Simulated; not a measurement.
Ge: several calculations on one system

Part 1: Relaxation

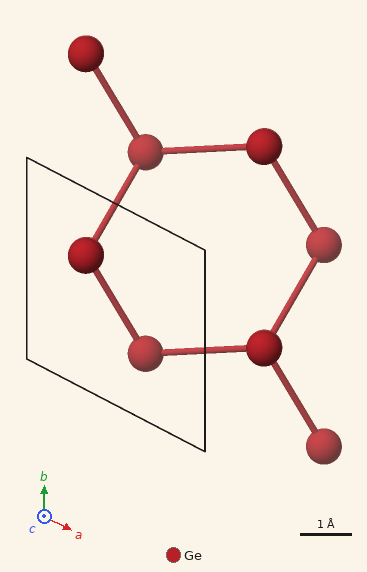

Solid Ge (set up in P1), before the relaxation. A ball-and-stick model of the cell of the calculation, repeated 2 × 2 × 1 with one cell outlined, seen along the c axis.

Case: cell sheared at random, sigma 0.03, atoms nudged by 0.01 Å; relaxed back.

All numbers below come from DFT PBEsol, scalar-relativistic, plane waves, PAW.

Input file:
```yaml
crystal:
  lattice:
    - [3.9514114946, 0.0870779659, -0.0619976065]
    - [-1.9002940167, 3.4818188541, -0.1080137899]
    - [-0.1023172724, -0.2649095068, 6.5498116855]
  atoms:
    - { symbol: Ge, position: [0.6678837289, 0.3316744007, 0.0653710588] }
    - { symbol: Ge, position: [0.3339284083, 0.670728276, 0.5612495225] }
    - { symbol: Ge, position: [0.6670172761, 0.3337793971, 0.4357993885] }
    - { symbol: Ge, position: [0.3311705867, 0.6638179262, 0.9375800302] }
basis:
  ecutwfc: 420
kpoints:
  mp_grid: { grid: [12, 12, 6] }
hamiltonian:
  xc: pbesol
scf:
  occupations: { method: gaussian, width: 0.15 }
output:
  forces: true
  stress: true
  eigenvalues: true
relax:
  adjacent_minimum: "off"
  f_tol: 0.01
  max_steps: 80
  cell: { stress_tol: 0.1 }
```

Launched with:
```bash
dft run input.yaml --threads 2 --pin off --max-ram 5120MiB --backend cpu --events-out ev --progress --plain --runs-dir out
```

Where does the relaxation end?

Over 3 accepted moves (4 points after the start) the energy falls by 0.146 eV per cell of the calculation. The largest force component goes from 0.45 to 0.0015 eV/Å. The pressure goes from 0.45 to 0.03 GPa. At 1 point the geometry stayed and the basis and grid were re-selected for the new cell (energy shift of 0.1 meV per cell of the calculation at most each time). Ge1 moves most relative to the cell: 0.019 Å along [−1 1 −2]. The volume changes by +0.2 %, with a 3.953 → 3.997 Å (+1.1 %), b 3.968 → 3.996 Å (+0.7 %), c 6.556 → 6.594 Å (+0.6 %), α 93.2° → 90.0°, β 91.8° → 90.0°, γ 117.3° → 120.0°. Near-neighbour distances that change, for instance: Ge2–Ge3 2.542 → 2.452 Å, Ge1–Ge4 2.531 → 2.452 Å, Ge2–Ge3 (another image) 2.400 → 2.452 Å, Ge1–Ge3 2.428 → 2.468 Å. Bond angles that change, for instance: Ge1–Ge4–Ge2 104.9° → 109.7°, Ge3–Ge1–Ge4 105.6° → 109.8°, Ge3–Ge2–Ge4 114.0° → 109.9°. Within 0.06 Å the space group is P-1 at the start and P6_3/mmc at the end; at a tighter tolerance it can be lower. Cost: 4.7 min on 2 threads of AMD EPYC 7R43 64-Core Processor (Zen 3), with other jobs on the host, peak memory 1.2 GiB.

After the run, drawn alike:

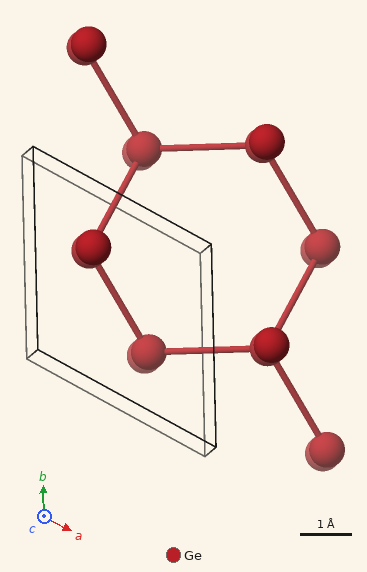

Part 2: Relaxation

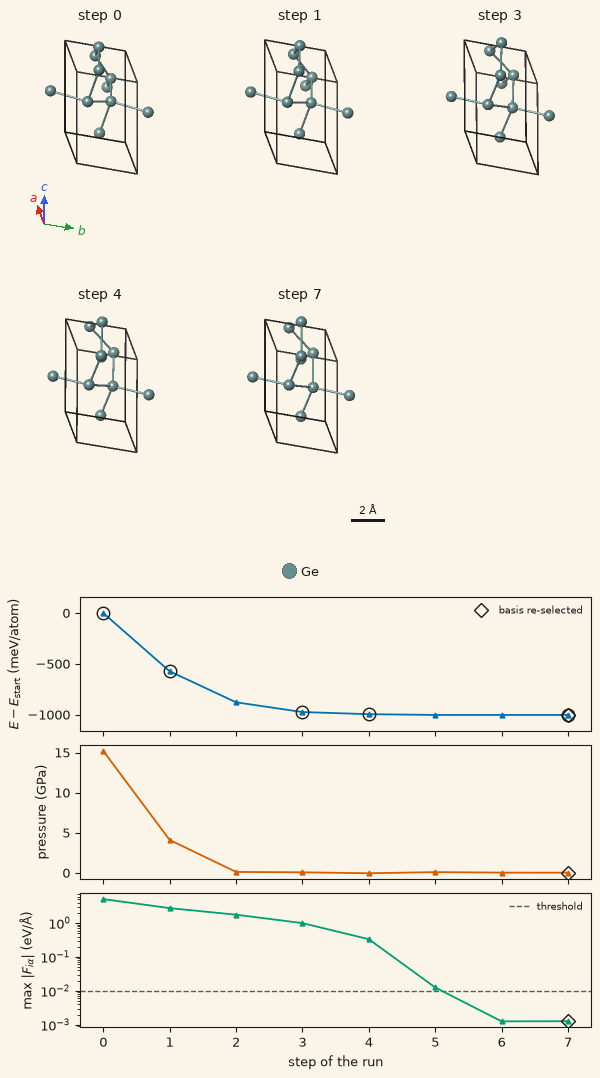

Frames of a relaxation of solid Ge (set up in P1), marked on the history of the run. Style: ball-and-stick. Shown: the cell of the calculation, from a free direction.

Case: all atoms moved at random, sigma 0.25 Å for each component; relaxed back.

All numbers below come from an electronic-structure code, DFT PBEsol, scalar-relativistic, plane waves, PAW. (plane-wave cutoff 420 eV; k-point mesh 12 × 12 × 6; occupations gaussian; smearing width 0.15 eV; no spin polarisation; cell and atoms relaxed; force threshold 0.01 eV/Å; at most 80 steps)

Q: What happens along the run?

A: After 6 accepted moves (7 points after the start) the energy has fallen by 1002 meV per atom. The largest force component goes from 5.1 to 0.0013 eV/Å. The pressure goes from 15.21 to 0.03 GPa. At 1 point the geometry stayed and the basis and grid were re-selected for the new cell (energy shift of less than 0.05 meV per atom at most each time). A Ge atom moves most relative to the cell: 0.61 Å along [0 −3 2]. The drawn cell changes at constant volume: a = b unchanged at 3.997 Å, c 6.596 → 6.594 Å (0.0 %). Near-neighbour distances that change, for instance: Ge–Ge 3.243 → 2.468 Å, Ge–Ge 2.929 → 2.452 Å, Ge–Ge 2.002 → 2.452 Å, Ge–Ge 2.165 → 2.468 Å. New near contacts form, among them: Ge–Ge (3.24 → 2.47 Å). Among the angles between lasting bonds that change: Ge–Ge–Ge 138.7° → 109.2°, Ge–Ge–Ge 85.4° → 109.7°, Ge–Ge–Ge 90.3° → 109.7°. The space group (tolerance 0.01 Å) goes from P1 (No. 1) to P6_3/mmc (No. 194). Cost: 6.6 min on 2 threads of AMD EPYC 7R43 64-Core Processor (Zen 3) (shared host), peak memory 1.2 GiB. Energy changes below include the shifts from bases selected anew. From step 0 to 1: a Ge atom moves most (0.20 Å), volume +2.4 %, energy −572 meV per atom. From step 1 to 3: a Ge atom moves most (0.33 Å), volume −2.3 %, energy −401 meV per atom. From step 3 to 4: a Ge atom moves most (0.15 Å), volume −0.2 %, energy −21.0 meV per atom. From step 4 to 7: a Ge atom moves most (0.05 Å), energy −7.5 meV per atom.

| step | E − E(0), meV/atom | largest force component, eV/Å | pressure, GPa | volume, Å³/atom | note |
| --- | --- | --- | --- | --- | --- |
| 0 | 0.00 | 5.0732 | 15.21 | 22.816 |  |
| 1 | -572.37 | 2.7465 | 4.11 | 23.368 |  |
| 2 | -877.30 | 1.7581 | 0.12 | 23.144 |  |
| 3 | -973.19 | 0.9937 | 0.08 | 22.836 |  |
| 4 | -994.23 | 0.3327 | -0.04 | 22.799 |  |
| 5 | -1001.67 | 0.0126 | 0.10 | 22.783 |  |
| 6 | -1001.69 | 0.0013 | 0.04 | 22.805 |  |
| 7 | -1001.69 | 0.0013 | 0.03 | 22.805 | same geometry, new basis |

Part 3: Scan

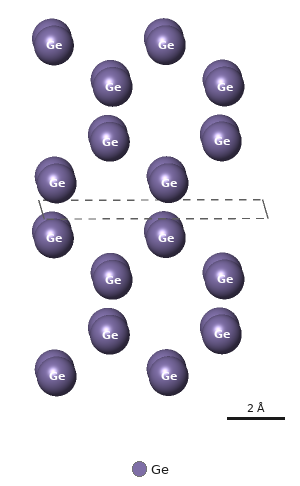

A crystal of Ge (P6_3/mmc): the crystal is pulled apart rigidly along the normal of the (1 0 0) plane of the conventional cell, at a cut between a plane of Ge below and one of Ge above, 2.31 Å apart. One cut stands in each cell, which starts 13.8 Å high; nothing is relaxed, and the dashed outline marks the cut. The picture shows the perfect crystal around the cut (dashed). The picture is a spheres-only view of the layers on both sides of the cut, seen from the side, nearly along the cut plane.

Method: DFT r2SCAN, scalar-relativistic, plane waves, PAW. Settings: plane-wave cutoff 500 eV; k-point mesh 8 × 5 × 3; occupations gaussian; smearing width 0.03 eV; no spin polarisation. Energies (free energies at the smearing named) are counted from the relaxed crystal.

Input file:
```yaml
crystal:
  lattice:
    - [1.9978243507, -3.46033328, 0.0]
    - [0.0, 0.0, -6.6027109586]
    - [11.9869461043, 6.9206665602, 0.0]
  atoms:
    - { symbol: Ge, position: [0.0, 0.9370185661, 0.1666666667] }
    - { symbol: Ge, position: [0.5, 0.9370185661, 0.4166666667] }
    - { symbol: Ge, position: [0.0, 0.9370185661, 0.6666666667] }
    - { symbol: Ge, position: [0.5, 0.9370185661, 0.9166666667] }
    - { symbol: Ge, position: [0.5, 0.4370185661, 0.0833333333] }
    - { symbol: Ge, position: [0.0, 0.4370185661, 0.3333333333] }
    - { symbol: Ge, position: [0.5, 0.4370185661, 0.5833333333] }
    - { symbol: Ge, position: [0.0, 0.4370185661, 0.8333333333] }
    - { symbol: Ge, position: [0.0, 0.5629814339, 0.1666666667] }
    - { symbol: Ge, position: [0.5, 0.5629814339, 0.4166666667] }
    - { symbol: Ge, position: [0.0, 0.5629814339, 0.6666666667] }
    - { symbol: Ge, position: [0.5, 0.5629814339, 0.9166666667] }
    - { symbol: Ge, position: [0.5, 0.0629814339, 0.0833333333] }
    - { symbol: Ge, position: [0.0, 0.0629814339, 0.3333333333] }
    - { symbol: Ge, position: [0.5, 0.0629814339, 0.5833333333] }
    - { symbol: Ge, position: [0.0, 0.0629814339, 0.8333333333] }
basis:
  ecutwfc: 500
kpoints:
  mp_grid: { grid: [8, 5, 3] }
hamiltonian:
  xc: r2scan
scf:
  occupations: { method: gaussian, width: 0.03 }
output:
  forces: true
  stress: true
  eigenvalues: true
  write_density: true
  write_potential: true
  elf: true
  volumetric_format: npy
```

Run as
```bash
dft run input.yaml --threads 2 --pin off --max-ram 5120MiB --backend cpu --events-out ev --progress --plain --runs-dir out
```

Give the energy at each point (the opening: −0.30, −0.15, 0.00, 0.25, 0.50, 0.75, 1.00, 1.50, 2.00, 3.00, 4.50, 6.00 Å).

| opening (Å) | ΔE per area (J/m²) |
| --- | --- |
| −0.30 | 0.534 |
| −0.15 | 0.110 |
| 0.00 | 0.000 |
| 0.25 | 0.193 |
| 0.50 | 0.591 |
| 0.75 | 1.033 |
| 1.00 | 1.441 |
| 1.50 | 1.991 |
| 2.00 | 2.208 |
| 3.00 | 2.319 |
| 4.50 | 2.346 |
| 6.00 | 2.349 |

At the widest opening, 6.00 Å, the energy has risen by 2.349 J/m², where the curve has levelled off: this is the ideal work of separation, the sum of the two unrelaxed surface energies of a slab 13.8 Å thick. The steepest rise lies between 0.50 Å and 0.75 Å, with a mean traction of about 18 GPa. Pressing the cut together by 0.30 Å costs 0.534 J/m².

As a plot:

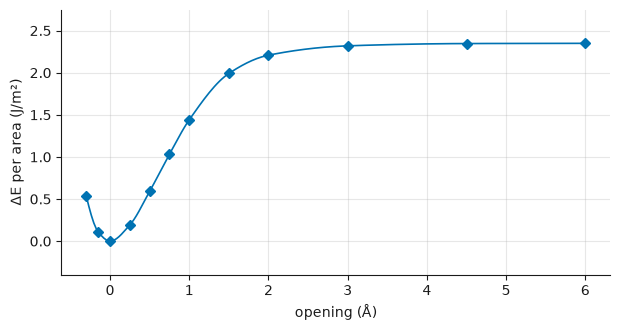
